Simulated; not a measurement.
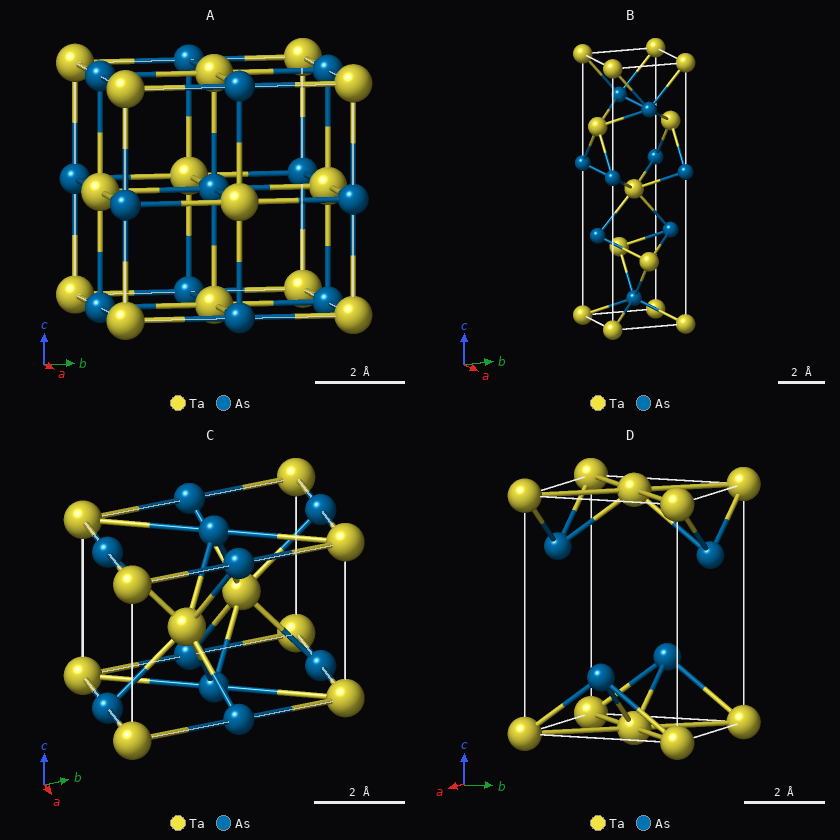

Four structures of TaAs, each relaxed to rest (conventional cells in solid outline, small ones repeated, each panel with its own scale). Method: DFT PBE, scalar-relativistic, plane waves, PAW, without spin polarisation.

> Name the structure in each panel.

A: rock salt (NaCl type), Fm-3m; B: 8 atoms a cell on a body-centred tetragonal lattice, I4_1md; C: 6 atoms a cell on a primitive hexagonal lattice, P6/mmm; D: 4 atoms a cell on a primitive tetragonal lattice, P4/nmm.

> Rank them by energy, lowest first.

B, then A (+574 meV/atom), D (+647 meV/atom) and C (+1146 meV/atom), energies at zero smearing.

> Collect the results in a table.

| panel | structure | E − E(lowest) (meV/atom) | volume (Å³/atom) | gap (eV) |
| --- | --- | --- | --- | --- |
| B | I4_1md | 0 | 17.6 | metal |
| A | Fm-3m | 574 | 18.3 | metal |
| D | P4/nmm | 647 | 26.4 | metal |
| C | P6/mmm | 1146 | 20.2 | metal |

Some of these may be structure types tried for this composition rather than known phases, and the most stable form need not be among them. Gaps are taken on the k-mesh, the band path or extra points of each run.

Wall-clock times: PBE single point (4 atoms), 2.4 min on one thread; PBE cell relaxation (3 runs, 2 to 12 atoms), 15 s to 3.7 min each on 1 to 2 threads. They ran on various Arm Neoverse and Intel Xeon processors. Each time covers all that its run computed. The hosts were shared, and the program was a development build.
